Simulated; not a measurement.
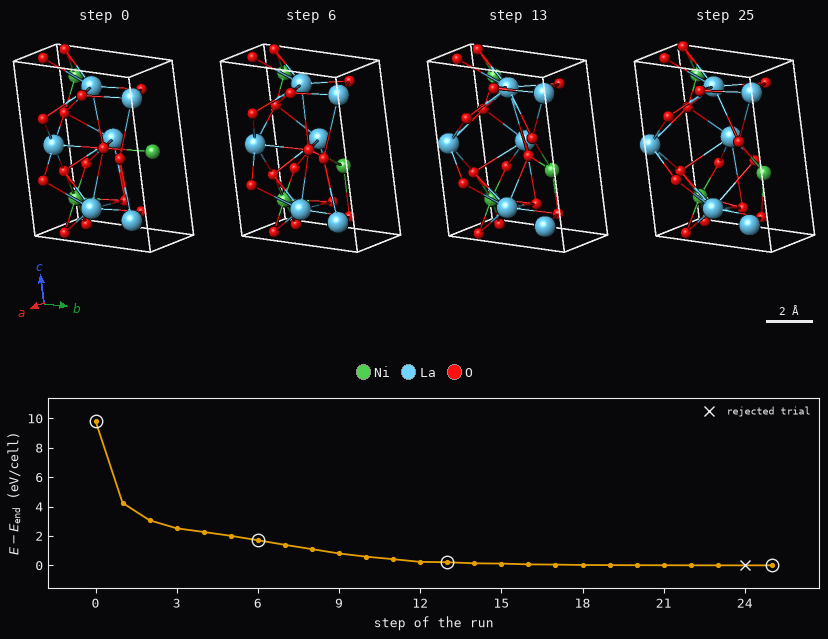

Frames of a relaxation of a defect cell of composition La2NiO4, marked on the history of the run. Style: ball-and-stick. Shown: the cell of the calculation (origin shifted), slightly off an axis.

Atoms near the defect were shaken at random by about 0.03 Å in each direction, so part of the fall in energy undoes that.

These are results of DFT PBE, scalar-relativistic, plane waves, PAW, not measurements.

Input
```yaml
crystal:
  lattice:
    - [-3.8379643929, -3.8379643929, 0.0]
    - [-1.9189821965, -1.9189821965, 6.4219418968]
    - [-7.6759287858, 3.8379643929, 0.0]
  atoms:
    - { symbol: Ni, position: [0.3171326135, 0.7239717499, 0.6632004161], spin: 2.0 }
    - { symbol: La, position: [0.9702658931, 0.7261348805, 0.3333333333] }
    - { symbol: La, position: [0.6369325597, 0.7261348805, 1.0] }
    - { symbol: La, position: [0.0297341069, 0.2738651195, 0.6666666667] }
    - { symbol: La, position: [0.6964007736, 0.2738651195, 0.3333333333] }
    - { symbol: La, position: [0.3630674403, 0.2738651195, 0.0] }
    - { symbol: La, position: [0.6625644214, -0.0031925284, 0.6686915916] }
    - { symbol: Ni, position: [0.3333333333, 0.0, 0.3333333333], spin: 0.85 }
    - { symbol: Ni, position: [1.0, 0.0, 1.0], spin: 0.85 }
    - { symbol: O, position: [0.3499898033, 0.0029786212, 0.8226488726] }
    - { symbol: O, position: [-0.0057510314, -0.0022310891, 0.4963990283] }
    - { symbol: O, position: [0.6666666667, 0.0, 0.1666666667] }
    - { symbol: O, position: [0.5066352922, -0.0028701352, 0.5040418029] }
    - { symbol: O, position: [0.1666666667, 0.0, 0.1666666667] }
    - { symbol: O, position: [0.8288533676, -0.0029788407, 0.8334109759] }
    - { symbol: O, position: [0.4859331259, 0.3614670815, 0.6666666667] }
    - { symbol: O, position: [0.1525997926, 0.3614670815, 0.3333333333] }
    - { symbol: O, position: [0.8192664593, 0.3614670815, 0.0] }
    - { symbol: O, position: [0.8474002074, 0.6385329185, 0.6666666667] }
    - { symbol: O, position: [0.5140668741, 0.6385329185, 0.3333333333] }
    - { symbol: O, position: [0.1807335407, 0.6385329185, 0.0] }
basis:
  ecutwfc: 420
  xc_grid: 2
kpoints:
  mp_grid: { grid: [5, 5, 5], shift: [0.0, 0.0, 0.0] }
hamiltonian:
  xc: pbe
scf:
  occupations: { method: gaussian, width: 0.05 }
  lower_state_search: "off"
output:
  forces: true
  stress: false
  eigenvalues: true
  populations: true
  write_density: true
  write_potential: true
  elf: true
  volumetric_format: npy
magnetization:
  spin_polarized: true
relax:
  adjacent_minimum: "off"
  f_tol: 0.03
  max_steps: 40
```

Run as
```bash
dft run input.yaml --threads 8 --pin off --max-ram 14336MiB --backend cpu --events-out ev --progress --plain --runs-dir out
```

> Describe the path.

After 24 accepted moves (25 points after the start) the energy has fallen by 9.838 eV per cell of the calculation. The largest force component goes from 14 to 0.019 eV/Å. The line search rejected the trial step at point 24 of the run, counted from 0. O16 moves most: 1.63 Å along [−3 2 −1]. By element the largest moves are O 1.63 Å, La 1.08 Å, Ni 1.05 Å. The cell doesn't change. Some distances before and after: La7–O16 4.914 → 2.500 Å, La7–O16 (another image) 2.342 → 4.647 Å, La4–O16 2.772 → 4.397 Å, La2–O16 4.496 → 3.015 Å. New bonds form, among them: La2–O16 (4.50 → 3.01 Å), La6–O19 (4.50 → 3.15 Å), La7–O16 (another periodic image) (4.91 → 2.50 Å), Ni1–O19 (2.71 → 2.01 Å). Bonds break, among them: La2–O19 (2.77 → 3.78 Å), La4–O16 (2.77 → 4.40 Å), La6–O16 (2.77 → 3.88 Å), La7–O16 (2.34 → 4.65 Å). Bond angles that change, for instance: La4–O19–La7 179.2° → 103.2°, O10–La7–O11 177.8° → 107.2°, O11–La7–O19 89.4° → 156.0°. Cost: 29 min on 8 threads of Intel(R) Xeon(R) 6975P-C (Granite Rapids), on a shared host, peak memory 4.1 GiB. From step 0 to 6: Ni1 moves most (0.94 Å), energy −8.126 eV per cell of the calculation. From step 6 to 13: O19 moves most (1.11 Å), energy −1.500 eV per cell of the calculation. From step 13 to 25: O16 moves most (0.93 Å), energy −0.212 eV per cell of the calculation.

Limits of the set-up: the periodic images lie only 5.4 Å apart, so the values are limited by the cell's size.
